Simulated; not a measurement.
## Geometry relaxation of ZnS

System: ZnS (I-4m2, 4 atoms in the cell).
Method: DFT PBE, scalar-relativistic, plane waves, PAW, no spin polarisation.

The structure derives from a Materials Project entry. It belongs to a series of runs on one base structure; here: uniaxial strain along c, a, b and atoms relaxed: -1.0 %. Figures and captions count atoms from 1; the log counts them from 0 in places.

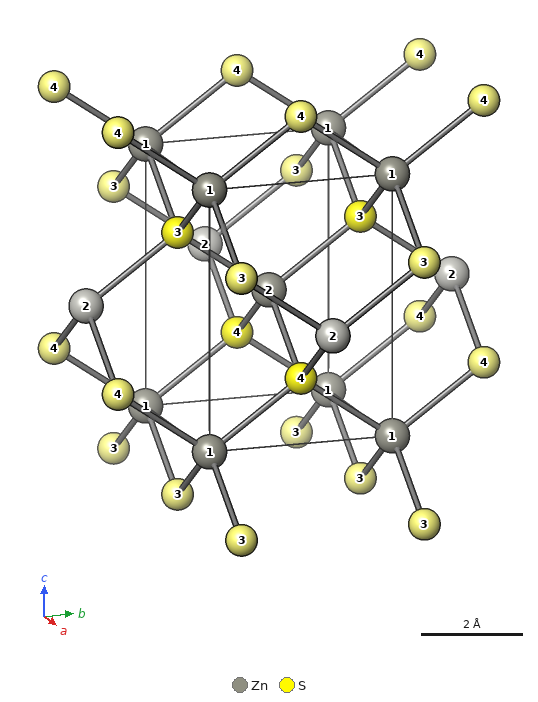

The starting structure (ball-and-stick view of the cell of the calculation, seen slightly off an axis; neighbours outside the cell are drawn fainter; atoms are numbered from 1 in the order of the input).

Input
```yaml
crystal:
  lattice:
    - [2.7279572581, 2.7279572581, 0.0]
    - [-2.7279572581, 2.7279572581, 0.0]
    - [0.0, 0.0, 5.3878856569]
  atoms:
    - { symbol: Zn, position: [0.0, 0.0, 0.0] }
    - { symbol: Zn, position: [0.5, 0.5, 0.5] }
    - { symbol: S, position: [0.5, 0.0, 0.75] }
    - { symbol: S, position: [0.0, 0.5, 0.25] }
basis:
  ecutwfc: 420
kpoints:
  mp_grid: { grid: [8, 8, 6] }
hamiltonian:
  xc: pbe
scf:
  occupations: { method: gaussian, width: 0.02 }
output:
  forces: true
  stress: true
  eigenvalues: true
  write_density: true
  write_potential: true
  elf: true
  volumetric_format: npy
relax:
  adjacent_minimum: "off"
  f_tol: 0.008
  max_steps: 40
  cell: { stress_tol: 0.015, fix: [c, angles] }
```

Machine: 1 thread of Intel Xeon (Sapphire Rapids), 32 GiB of memory available, shared host.

Launch command:
```bash
dft run input.yaml --threads 1 --pin off --max-ram 2560MiB --backend cpu --events-out ev --progress --plain --runs-dir out
```

Output
```
Engine: dft, x86_64-unknown-linux-gnu
Pseudopotentials: kind: paw
Pseudopotential: Zn, paw, valence charge 12, recommended cutoff 420 eV (normal), Zn.paw
Pseudopotential: S, paw, valence charge 6, recommended cutoff 420 eV (normal), S.paw
Functional definition: PBE
  parameter kappa = 0.804
  parameter beta = 0.06672455060314922
  exchange = pbe_x(kappa = kappa, mu = beta*pi^2/3)
  correlation = pbe_c(beta = beta)
Crystal: 4 atoms, lattice volume = 80.191 Å³
Basis set: ecut = 420 eV, 1547 PW (Γ), exchange–correlation on 54×54×80 points (8 copies of the dense FFT grid, shifted against one another)
Bands: 22, of which v1, the nominal top of the filled ones, is band 18 counted from 1 (17 counted from 0)
Symmetry: 16 space group operations
Space group: I-4m2 (ITA 119), of the structure as read, at distance tolerance 4.3e-5 Å
k-points: 60 of 384 (time reversal used)
Non-local potential: Zn, projectors of the file, l = 0: 2, l = 1: 2, l = 2: 3, l = 3: 1
Non-local potential: S, projectors of the file, l = 0: 2, l = 1: 2, l = 2: 2
PAW form: soft (Blöchl's): semilocal exchange-correlation on the pseudo side does not see the compensation charge
PAW one-centre angular grid: Zn, 590 points (default); XC on 64 Gauss nodes
PAW one-centre angular grid: S, 110 points (default); XC on 64 Gauss nodes
Initial density: superposition of atomic densities (neutral atoms: chi_scale 0, normalization atom), corrected by the library's trained network
Initial wavefunctions: pseudopotential atomic-orbital guess
Functional: x = pbe(κ = 0.804, μ = 0.2195149727645171), c = pbe(β = 0.06672455060314922)
SCF iter   1: F=—  HF=-8445.466385 eV  |F-HF|=—  |Δ(HF+E_count)|=         —  Δρ=6.54e-4  dr2=4.86e-4  ethr=1.77e-3  ⟨swp⟩=6.1  Hψ=6214  notcnv=0
preconditioner: auto → Resta (q_TF=auto, 2.387 Å⁻¹)  ε∞=6.6  [insulator: Δε(μ)=2.003 eV  Ē_g=10.556 eV  σ=0.020 eV  W_gap=1.00  n_scr=20 (ndim 8)  ℏωp=24.9 eV  f_vac=0.029  D(μ)=0.00/eV (n_scr^D=0)  ε∞_Penn≈6.6]
SCF iter   2: F=—  HF=-8445.467002 eV  |F-HF|=—  |Δ(HF+E_count)|=   6.17e-4  Δρ=5.24e-4  dr2=1.97e-4  ethr=1.35e-6  ⟨swp⟩=2.9  Hψ=3393  notcnv=0
SCF iter   3: F=—  HF=-8445.467055 eV  |F-HF|=—  |Δ(HF+E_count)|=   5.35e-5  Δρ=2.81e-4  dr2=3.67e-5  ethr=5.46e-7  ⟨swp⟩=2.0  Hψ=2343  notcnv=0
SCF iter   4: F=—  HF=-8445.467090 eV  |F-HF|=—  |Δ(HF+E_count)|=   3.48e-5  Δρ=7.97e-5  dr2=3.93e-6  ethr=1.02e-7  ⟨swp⟩=2.0  Hψ=2280  notcnv=0
SCF iter   5: F=—  HF=-8445.467090 eV  |F-HF|=—  |Δ(HF+E_count)|=   1.19e-7  Δρ=3.05e-5  dr2=7.90e-7  ethr=1.09e-8  ⟨swp⟩=2.2  Hψ=1919  notcnv=0
SCF iter   6: F=-8445.467091 eV  HF=-8445.467091 eV  |F-HF|=1.03e-7  |Δ(HF+E_count)|=   1.10e-6  Δρ=1.03e-5  dr2=8.31e-8  ethr=2.78e-10  ⟨swp⟩=6.0  Hψ=8893  notcnv=0
SCF 1 converged in 6 iterations: F = -8445.467091 eV  dr2 = 8.31e-8
  greatest PAW one-centre occupation: 0.983 electrons in one spin orbital (limit 2), on the Zn atom at site 1 (counted from 0), in its partial waves of l = 2
relax step   1: F+E_penalty+E_count = -8445.46709143 eV  Δ(F+E_penalty+E_count) = +0.000e0 eV  max|allowed force component| = 4.857e-17 eV/Å  Δτ_max = 0.0000 Å  P = +0.402 GPa  Ω = 80.191 Å³  fix = [c, alpha, beta, gamma]  reactions: c +0.735 GPa  (6 SCF iters, dr2 threshold 1.00e-7 eV, accepted)
Crystal: 4 atoms, lattice volume = 80.333 Å³
Basis set: ecut = 420 eV, 1563 PW (Γ), exchange–correlation on 54×54×80 points (8 copies of the dense FFT grid, shifted against one another)
Initial density: handed on by an earlier stage of this run
Initial wavefunctions: those handed on with the density
iter 1 solved again at ethr=2.06e-8 eV; its pass at ethr=3.10e-3 eV (dr2=7.40e-6 eV) is discarded
SCF iter   1: F=—  HF=-8445.467129 eV  |F-HF|=—  |Δ(HF+E_count)|=         —  Δρ=8.95e-5  dr2=5.89e-6  ethr=2.06e-8  ⟨swp⟩=2.9  Hψ=7678  notcnv=0
preconditioner: auto → Resta (q_TF=auto, 2.387 Å⁻¹)  ε∞=6.6  [insulator: Δε(μ)=2.002 eV  Ē_g=10.546 eV  σ=0.020 eV  W_gap=1.00  n_scr=20 (ndim 8)  ℏωp=24.9 eV  f_vac=0.028  D(μ)=0.00/eV (n_scr^D=0)  ε∞_Penn≈6.6]
SCF iter   2: F=—  HF=-8445.467182 eV  |F-HF|=—  |Δ(HF+E_count)|=   5.28e-5  Δρ=4.67e-5  dr2=2.16e-6  ethr=1.64e-8  ⟨swp⟩=2.0  Hψ=2211  notcnv=0
SCF iter   3: F=—  HF=-8445.467183 eV  |F-HF|=—  |Δ(HF+E_count)|=   5.34e-7  Δρ=3.83e-5  dr2=6.53e-7  ethr=6.01e-9  ⟨swp⟩=2.0  Hψ=2278  notcnv=0
SCF iter   4: F=-8445.467182 eV  HF=-8445.467182 eV  |F-HF|=6.61e-8  |Δ(HF+E_count)|=   2.11e-7  Δρ=8.42e-6  dr2=6.35e-8  ethr=3.86e-10  ⟨swp⟩=6.0  Hψ=9201  notcnv=0
SCF 2 converged in 4 iterations: F = -8445.467182 eV  dr2 = 6.35e-8
relax step   2: F+E_penalty+E_count = -8445.46718250 eV  Δ(F+E_penalty+E_count) = -9.107e-5 eV  max|allowed force component| = 1.041e-17 eV/Å  Δτ_max = 0.0000 Å  P = +0.276 GPa  Ω = 80.333 Å³  energy of the carried Pulay correction = -5.681e-5 eV  fix = [c, alpha, beta, gamma]  reactions: c +0.632 GPa  (4 SCF iters, dr2 threshold 1.39e-7 eV, accepted)
Crystal: 4 atoms, lattice volume = 80.433 Å³
iter 1 solved again at ethr=9.69e-9 eV; its pass at ethr=3.10e-3 eV (dr2=3.49e-6 eV) is discarded
SCF iter   1: F=—  HF=-8445.467120 eV  |F-HF|=—  |Δ(HF+E_count)|=         —  Δρ=5.73e-5  dr2=2.84e-6  ethr=9.69e-9  ⟨swp⟩=3.0  Hψ=7845  notcnv=0
preconditioner: auto → Resta (q_TF=auto, 2.386 Å⁻¹)  ε∞=6.6  [insulator: Δε(μ)=1.995 eV  Ē_g=10.540 eV  σ=0.020 eV  W_gap=1.00  n_scr=20 (ndim 8)  ℏωp=24.8 eV  f_vac=0.028  D(μ)=0.00/eV (n_scr^D=0)  ε∞_Penn≈6.6]
SCF iter   2: F=—  HF=-8445.467173 eV  |F-HF|=—  |Δ(HF+E_count)|=   5.30e-5  Δρ=3.23e-5  dr2=1.12e-6  ethr=7.89e-9  ⟨swp⟩=1.0  Hψ=1320  notcnv=0
SCF iter   3: F=—  HF=-8445.467173 eV  |F-HF|=—  |Δ(HF+E_count)|=   3.11e-7  Δρ=2.23e-5  dr2=2.31e-7  ethr=3.12e-9  ⟨swp⟩=2.0  Hψ=2278  notcnv=0
SCF iter   4: F=—  HF=-8445.467173 eV  |F-HF|=—  |Δ(HF+E_count)|=   6.23e-8  Δρ=5.84e-6  dr2=2.95e-8  ethr=6.43e-10  ⟨swp⟩=2.0  Hψ=2280  notcnv=0
SCF iter   5: F=-8445.467173 eV  HF=-8445.467173 eV  |F-HF|=4.87e-9  |Δ(HF+E_count)|=   3.76e-8  Δρ=1.91e-6  dr2=2.58e-9  ethr=6.59e-11  ⟨swp⟩=7.0  Hψ=7876  notcnv=0
SCF 3 converged in 5 iterations: F = -8445.467173 eV  dr2 = 2.58e-9
relax step   3: F+E_penalty+E_count = -8445.46717345 eV  Δ(F+E_penalty+E_count) = +9.046e-6 eV  max|allowed force component| = 1.388e-17 eV/Å  Δτ_max = 0.0000 Å  P = +0.188 GPa  Ω = 80.433 Å³  energy of the carried Pulay correction = -9.688e-5 eV  fix = [c, alpha, beta, gamma]  reactions: c +0.560 GPa  (5 SCF iters, dr2 threshold 2.37e-8 eV, accepted)
Initial wavefunctions: pseudopotential atomic-orbital guess (no wavefunctions were taken with the density)
iter 1 solved again at ethr=1.44e-7 eV; its pass at ethr=3.10e-3 eV (dr2=5.18e-5 eV) is discarded
SCF iter   1: F=—  HF=-8445.466679 eV  |F-HF|=—  |Δ(HF+E_count)|=         —  Δρ=1.60e-4  dr2=4.41e-7  ethr=1.44e-7  ⟨swp⟩=3.0  Hψ=9952  notcnv=0
SCF iter   2: F=—  HF=-8445.467123 eV  |F-HF|=—  |Δ(HF+E_count)|=   4.44e-4  Δρ=8.10e-5  dr2=1.18e-7  ethr=1.22e-9  ⟨swp⟩=2.1  Hψ=2198  notcnv=0
SCF iter   3: F=—  HF=-8445.467257 eV  |F-HF|=—  |Δ(HF+E_count)|=   1.34e-4  Δρ=5.96e-6  dr2=6.93e-9  ethr=3.27e-10  ⟨swp⟩=2.0  Hψ=2304  notcnv=0
SCF iter   4: F=—  HF=-8445.467257 eV  |F-HF|=—  |Δ(HF+E_count)|=   4.71e-7  Δρ=1.41e-6  dr2=7.56e-10  ethr=1.92e-11  ⟨swp⟩=2.0  Hψ=2280  notcnv=0
SCF iter   5: F=—  HF=-8445.467257 eV  |F-HF|=—  |Δ(HF+E_count)|=   6.20e-9  Δρ=4.32e-7  dr2=1.74e-10  ethr=2.10e-12  ⟨swp⟩=2.0  Hψ=2140  notcnv=0
SCF iter   6: F=—  HF=-8445.467257 eV  |F-HF|=—  |Δ(HF+E_count)|=  7.86e-10  Δρ=1.52e-7  dr2=3.26e-11  ethr=1.00e-12  ⟨swp⟩=2.1  Hψ=2250  notcnv=0
SCF iter   7: F=-8445.467257 eV  HF=-8445.467257 eV  |F-HF|=0.00e0  |Δ(HF+E_count)|=  4.37e-11  Δρ=4.57e-8  dr2=3.02e-12  ethr=1.00e-12  ⟨swp⟩=4.0  Hψ=6123  notcnv=0
SCF 4 converged in 7 iterations: F = -8445.467257 eV  dr2 = 3.02e-12
relax step   4: F+E_penalty+E_count = -8445.46725724 eV  Δ(F+E_penalty+E_count) = -8.378e-5 eV  max|allowed force component| = 2.255e-17 eV/Å  Δτ_max = 0.0000 Å  P = +0.188 GPa  Ω = 80.433 Å³  fix = [c, alpha, beta, gamma]  reactions: c +0.560 GPa  stress off target by 1.43e-3 GPa on what of the cell is left free  SCF on the basis re-selected at this cell (its energy is not comparable with the rows above)  (7 SCF iters)
```

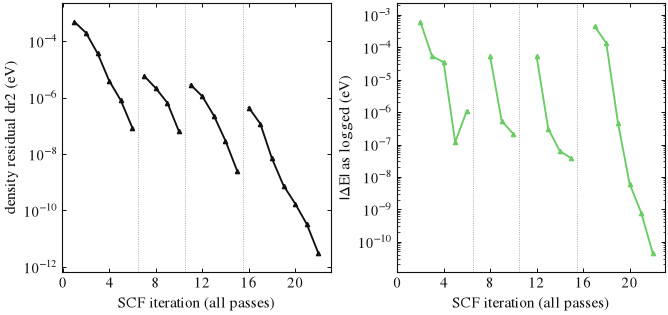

Convergence of the self-consistent field: density residual dr2 and size of the energy change against the SCF iteration. The dotted lines part the SCF passes of the relaxation: geometry steps, rejected trials and re-solves on a re-selected basis. The passes take 6, 4, 5 and 7 iterations.

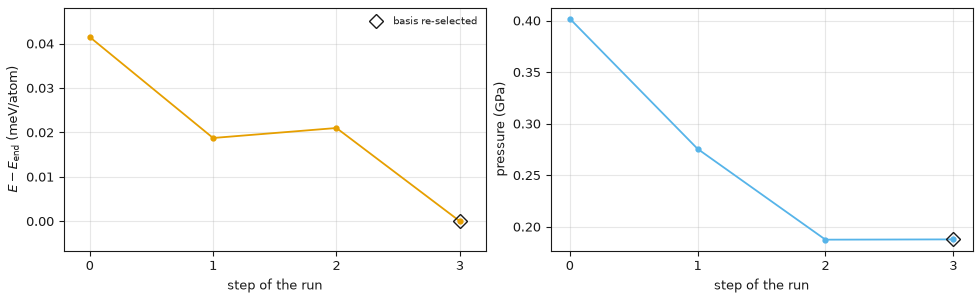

Progress of the relaxation, step by step (the first geometry is step 0 here and step 1 in the log). The atoms keep their places relative to the cell (all moves are under 0.005 Å). Cell: a = b 3.858 → 3.864 Å (+0.2 %), c stays at 5.388 Å. Volume +0.3 %. The space group stays I-4m2 (No. 119). After 2 geometry steps the energy has fallen by next to nothing (0.0 meV per atom). All forces vanish by symmetry, so only the cell relaxes. The pressure goes from 0.40 to 0.19 GPa. A last SCF at the same geometry on a re-selected plane-wave basis shifts the energy by next to nothing (0.0 meV per atom).

```
basis re-selected at this cell: Δ(F+E_penalty+E_count) = -8.378e-5 eV, ΔP = +0.000 GPa vs the last step (what re-selecting the basis moved, of the pressure what is left beyond the Pulay correction that the steps carried, after the strain that the cell walked since its last selection, with what the two solves' SCF thresholds leave and, on support functions, any second-order correction that the steps lacked; it is no measure of the basis error at this ecutwfc). This SCF's stress stands 1.43e-3 GPa from its target on what of the cell is left free (relax.cell.stress_tol is 1.50e-2 GPa) and its largest allowed force component is 2.26e-17 eV/Å (relax.f_tol is 8.00e-3 eV/Å): within both
SCF converged after 7 iterations
Free energy (F): -8445.467257 eV
Harris-Foulkes:  -8445.467257 eV  (|F-HF|=0.00e0)
Internal energy: -8445.467257 eV  (E = F + TS)
E sigma→0 (E₀):  -8445.467257 eV
Fermi energy:    6.568781 eV
--- Per-component energies (eV) ---
  E_band       = 3.623330
  E_kinetic    = 475.727786
  E_local      = -4106.671008  (includes V_loc(G=0)·N_el)
  E_nonlocal   = 1285.770332
  E_hartree    = 1716.314179
  E_xc         = -468.296688
  E_vxc        = -278.429147  (∫ρ·V_xc dr)
  E_paw        = -4857.445384  (= ΣΔE_a)
  E_vpaw       = -805.402303  (= ΣTr[D̂ρ^β])
  E_aug_tail   = -0.000717  (compensation charges beyond the density's cutoff)
  E_ewald      = -2490.865757
  E_smearing   = -0.000000  (= −TS)
  E_closure    = 0.000000  (closes the sum)
  Σ components = -8445.467257   (vs F -8445.467257, Δ=0.00e0)
--- Forces (eV/Å), atoms counted from 1 ---
  atom   1  Zn    -0.00000000    -0.00000000     0.00000000
  atom   2  Zn    -0.00000000    -0.00000000     0.00000000
  atom   3  S     -0.00000000     0.00000000    -0.00000000
  atom   4  S     -0.00000000     0.00000000    -0.00000000
  max |Σ_I F_I| component: 4.16e-17 eV/Å
--- Stress (GPa, compression-positive) ---
        0.001425      -0.000000       0.000000
       -0.000000       0.001425      -0.000000
        0.000000       0.000000       0.560492
  P = ⅓ Tr σ = 0.1878 GPa (1.878 kbar)
--- Band table (eV; the first three rows and the last of 60) ---
  k-point 0: bands = ["-7.4704", "-6.2614", "-0.7302", "-0.7238", "-0.7238", "-0.7158", "-0.3951", "-0.3951", "-0.2456", "-0.2420", "-0.1705", "-0.0201", "1.1123", "3.3411", "3.3411", "5.5241", "5.5241", "5.5715", "7.5661", "8.9412", "9.5186", "11.9243"]
  k-point 1: bands = ["-7.4012", "-6.3573", "-0.7367", "-0.7245", "-0.7071", "-0.7071", "-0.4244", "-0.4244", "-0.2492", "-0.2406", "-0.1756", "-0.1277", "1.4379", "3.4650", "3.4650", "4.9866", "5.3350", "5.3350", "8.2156", "9.0735", "9.6482", "11.5622"]
  k-point 2: bands = ["-7.2050", "-6.6058", "-0.7519", "-0.7439", "-0.6585", "-0.6585", "-0.4974", "-0.4974", "-0.2663", "-0.2447", "-0.2268", "-0.1893", "2.1542", "3.8109", "3.8109", "4.0051", "4.8690", "4.8690", "9.2861", "9.4557", "9.9448", "10.8084"]
  k-point 59: bands = ["-6.2779", "-6.2779", "-0.5929", "-0.5929", "-0.4436", "-0.4436", "-0.2890", "-0.2890", "-0.2801", "-0.2801", "0.1332", "0.1332", "1.0171", "1.0171", "2.8755", "2.8755", "2.9114", "2.9114", "11.2931", "11.2931", "11.5365", "11.5365"]
--- Relaxed structure (3 steps of the walk, 3 accepted, 1 SCFs on fresh bases) ---
  F+E_penalty+E_count = -8445.46725724 eV   max|allowed force component| = 2.255e-17 eV/Å   (the final SCF, on the basis selected at the relaxed cell)
  cell:  # Å, volume = 80.4330 Å³
    - [2.7320775199562, 2.7320775199562, 0.0]
    - [-2.7320775199562, 2.7320775199562, 0.0]
    - [0.0, 0.0, 5.3878856569]
  atoms:
    - { symbol: Zn, position: [5.6879650092689976e-36, -4.5848445226228886e-36, -1.8766419430382974e-34] }
    - { symbol: Zn, position: [0.5, 0.5, 0.5] }
    - { symbol: S, position: [0.5, 0.0, 0.7500000000000001] }
    - { symbol: S, position: [0.0, 0.5, 0.25] }
```

Trajectory as extended XYZ (Å, eV, eV/Å), 4 frames, from step=1 to step=4
```
4
Lattice="2.7280 2.7280 0.0000 -2.7280 2.7280 0.0000 0.0000 0.0000 5.3879" Properties=species:S:1:pos:R:3:forces:R:3 step=1 energy=-8445.46709 pressure_GPa=0.40
Zn    0.0000    0.0000    0.0000    0.0000   0.0000   0.0000
Zn    0.0000    2.7280    2.6939    0.0000   0.0000   0.0000
S     1.3640    1.3640    4.0409    0.0000   0.0000   0.0000
S    -1.3640    1.3640    1.3470    0.0000   0.0000   0.0000
4
Lattice="2.7304 2.7304 0.0000 -2.7304 2.7304 0.0000 0.0000 0.0000 5.3879" Properties=species:S:1:pos:R:3:forces:R:3 step=2 energy=-8445.46718 pressure_GPa=0.28
Zn    0.0000    0.0000    0.0000    0.0000   0.0000   0.0000
Zn    0.0000    2.7304    2.6939    0.0000   0.0000   0.0000
S     1.3652    1.3652    4.0409    0.0000   0.0000   0.0000
S    -1.3652    1.3652    1.3470    0.0000   0.0000   0.0000
4
Lattice="2.7321 2.7321 0.0000 -2.7321 2.7321 0.0000 0.0000 0.0000 5.3879" Properties=species:S:1:pos:R:3:forces:R:3 step=3 energy=-8445.46717 pressure_GPa=0.19
Zn    0.0000    0.0000    0.0000    0.0000   0.0000   0.0000
Zn    0.0000    2.7321    2.6939    0.0000   0.0000   0.0000
S     1.3660    1.3660    4.0409    0.0000   0.0000   0.0000
S    -1.3660    1.3660    1.3470    0.0000   0.0000   0.0000
4
Lattice="2.7321 2.7321 0.0000 -2.7321 2.7321 0.0000 0.0000 0.0000 5.3879" Properties=species:S:1:pos:R:3:forces:R:3 step=4 energy=-8445.46726 pressure_GPa=0.19
Zn    0.0000    0.0000    0.0000    0.0000   0.0000   0.0000
Zn    0.0000    2.7321    2.6939    0.0000   0.0000   0.0000
S     1.3660    1.3660    4.0409    0.0000   0.0000   0.0000
S    -1.3660    1.3660    1.3470    0.0000   0.0000   0.0000
```

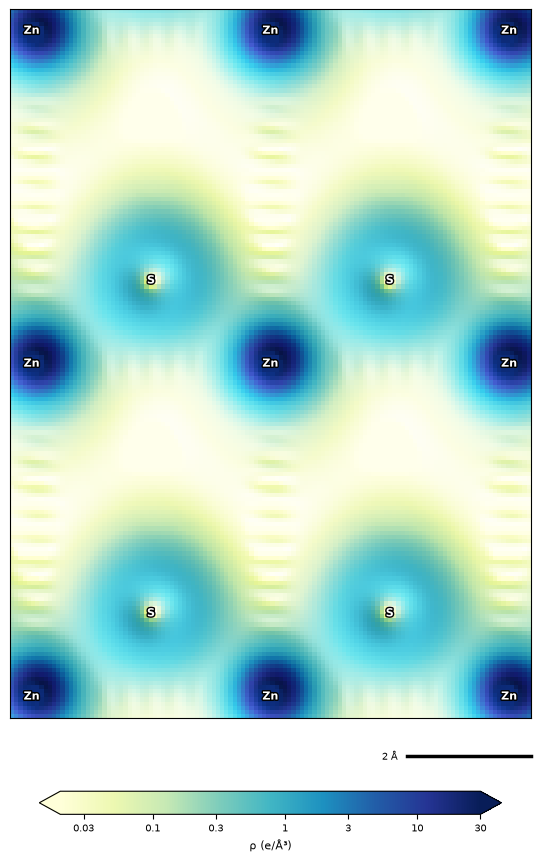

Valence electron density on the (100) plane of the conventional cell. Zn–S (2.36 Å): ρ at the midpoint is about 0.5 e/Å³. The density dies away to nearly zero in the voids. In a PAW calculation such maps are meaningful between the atoms, not at the nuclei.

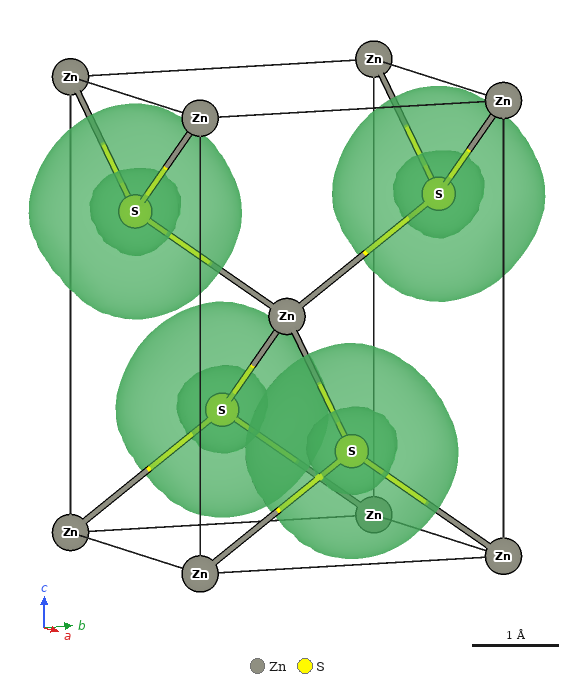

Isosurface of the electron localisation function at 0.65 (green), seen slightly off an axis. Only the valence region is drawn (cores and ρ < 0.01 e/Å³ removed). Sticks mark near contacts. The outline is the cell set on symmetry axes. Profiles from the grid: Zn–S (2.36 Å): the ELF is about 0.55 at the midpoint.

Key numbers

```tsv
quantity	value
outcome	converged
space group (tolerance 0.01 Å)	I-4m2 (119)
electrons treated	36
free energy	−8445.4673 eV
Fermi energy	6.569 eV
gap on the k-point mesh	1.99 eV
pressure	0.19 GPa
final volume	80.43 Å³
largest force (length of the vector) at the end	under 0.001 eV/Å
final cell	a = 3.864 Å, b = 3.864 Å, c = 5.388 Å, α = 90.00°, β = 90.00°, γ = 90.00°
wall time	31 s
peak memory	0.44 GiB
```
